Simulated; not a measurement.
System: CsBrF₆.

```
CELL_PARAMETERS angstrom
7.56823 0.00000 0.00000
-3.78411 6.55428 0.00000
0.00000 0.00000 7.65478
ATOMIC_POSITIONS crystal
Cs 0.33333 0.66667 0.16667
Cs 0.00000 0.00000 0.50000
Cs 0.66667 0.33333 0.83333
Br 0.00000 0.00000 0.00000
Br 0.66667 0.33333 0.33333
Br 0.33333 0.66667 0.66667
F 0.88525 0.51023 0.19008
F 0.55192 0.84356 0.52341
F 0.21859 0.17689 0.85675
F 0.48977 0.37503 0.19008
F 0.15644 0.70836 0.52341
F 0.82311 0.04169 0.85675
F 0.62497 0.11475 0.19008
F 0.29164 0.44808 0.52341
F 0.95831 0.78141 0.85675
F 0.78141 0.82311 0.14325
F 0.44808 0.15644 0.47659
F 0.11475 0.48977 0.80992
F 0.17689 0.95831 0.14325
F 0.84356 0.29164 0.47659
F 0.51023 0.62497 0.80992
F 0.04169 0.21859 0.14325
F 0.70836 0.55192 0.47659
F 0.37503 0.88525 0.80992
```

Space group R-3; changed on purpose from its base cell (volume × 0.88, shape and atoms relaxed); computed pressure about 3 GPa in this cell.

Computed with DFT r2SCAN, scalar-relativistic, plane waves, PAW.

Q: What will maps of the valence pseudo-density and electron localisation function show?

A: Br–F (1.88 Å): the density is about 0.98 e/Å³ at the midpoint; the ELF is about 0.55 at the midpoint.
Cs–F (2.99 Å): ρ is about 0.13 e/Å³ halfway, with its minimum of 0.09 e/Å³ about 1.7 Å from Cs; the ELF is about 0.20 at the midpoint and 0.05 at its lowest between the atoms; a closed-shell, largely ionic contact.
Cs–F (3.13 Å): ρ is about 0.1 e/Å³ halfway, with its minimum of 0.07 e/Å³ about 1.8 Å from Cs; the ELF is about 0.10 at the midpoint; a largely ionic contact.

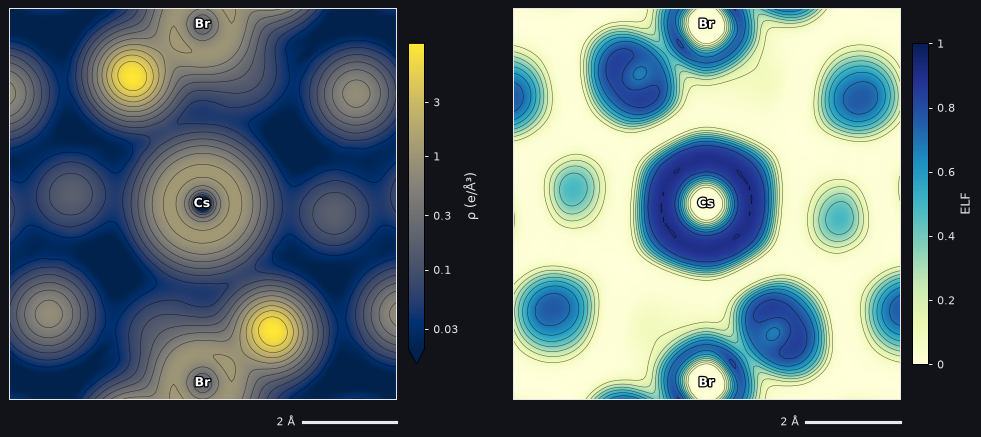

Computed valence pseudo-density and electron localisation function on the (100) plane of the conventional cell, in this order. Atoms just off the plane (F, 0.3 Å away) can leave unmarked features too.

A run of the r2SCAN fixed-volume relaxation behind this (8 atoms in its input) took 64 s (wall time) on 2 threads of Arm Neoverse V1, with a peak memory of 0.78 GiB. The command was `dft run input.yaml --threads 2 --pin off --max-ram 5120MiB --backend cpu --events-out ev --progress --plain --runs-dir out`. The host was shared, and the program was a development build.
